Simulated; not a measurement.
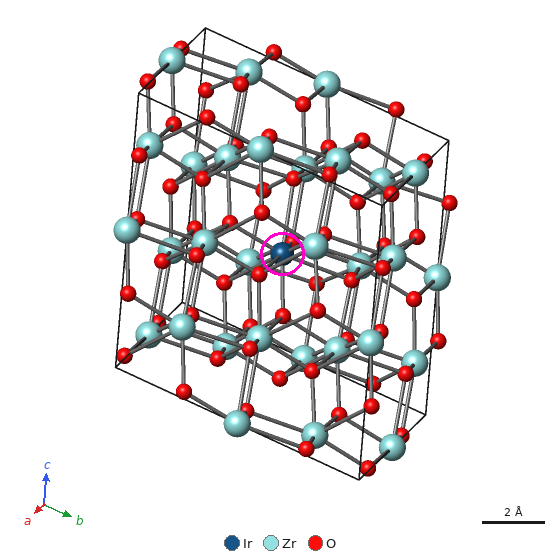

Ball-and-stick drawing of the structure, looking slightly off an axis. The wireframe shows the supercell. The host is ZrO₂, in a cell of 48 sites, and the cell is neutral. A ring marks the defect's site.

Spot the defect.

Iridium on a zirconium site (a substitutional impurity). It is bonded to eight O in a distorted cubic arrangement at about 2.0 to 2.5 Å. Not all metal-metal contacts are counted.

Calculation details: DFT PBE, scalar-relativistic, plane waves, PAW; a 420 eV plane-wave basis, the zone sampled with 2×2×2 points, Gaussian smearing of 0.01 eV, collinear spins.

Does the defective cell carry a moment?

Yes, 1.0 μB in the cell.

The atoms were relaxed in the host's cell with DFT PBE, scalar-relativistic, plane waves, PAW.

Run time: a run of the PBE relaxation behind this (48 atoms in its input) took 92 s on 4 threads of AMD EPYC 9R45 (Zen 5), with a peak memory of 3 GiB. The machine was shared, and the program was a development build.
